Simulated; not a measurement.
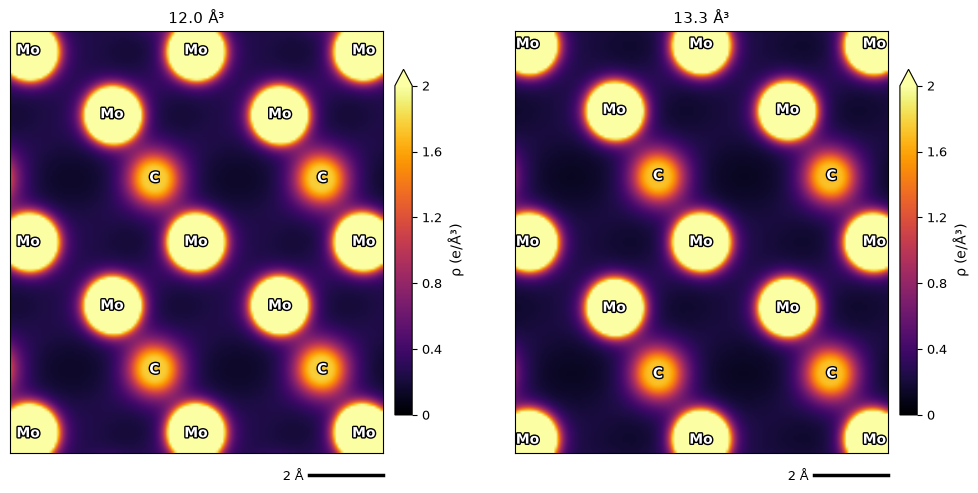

Mo2C. The valence electron density of cells scaled evenly to different volumes (given per atom above each panel), on the (110) plane of each (indices in the axes of the cell below), at one length scale and on one colour scale.

A structure from a database of computed crystals, not necessarily the ambient phase.

All numbers below come from Kohn-Sham DFT of a periodic cell, PBE, built-in PAW.

In a PAW calculation such maps are meaningful between the atoms, not at the nuclei.

The largest cell:

```yaml
crystal:
  lattice:
    - [3.11599, 0.00000, 0.00000]
    - [-1.55799, 2.69852, 0.00000]
    - [0.00000, 0.00000, 4.72994]
  atoms:
    - { symbol: Mo, position: [0.66667, 0.33333, 0.75023] }
    - { symbol: Mo, position: [0.33333, 0.66667, 0.24977] }
    - { symbol: C, position: [0.00000, 0.00000, 0.50000] }
```

| volume (Å³/atom) | Mo–C contact in the plane (Å) | ρ at its midpoint (e/Å³) | pressure (GPa) | 
| --- | --- | --- | --- |
| 12.01 | 2.083 | 0.793 | 15.6 | 
| 12.51 | 2.112 | ? | ? | 
| 13.26 | 2.153 | 0.687 | −13.8 | 

What values belong in the row with question marks?

Over the known rows ln ρ falls by 2.05 per Å of Mo–C distance (the line through the two), which gives 0.747 e/Å³ at 2.112 Å; the calculation gives 0.747 e/Å³. For the pressure, a straight line in volume between the neighbouring rows gives 3.8 GPa; the calculation gives 2.0, lower because pressure rises ever faster on compression.

Cost: 3 timed runs behind this (PBE single point; inputs of 3 atoms) needed 1.9 to 2.5 s of wall time each, on 2 threads of Intel Xeon at 2.7 GHz. Launch command: `dft run input.yaml --threads 2 --pin off --max-ram 5120MiB --backend cpu --events-out ev --progress --plain --runs-dir out`. The hosts were shared, so the times are rough. The program was a development build.
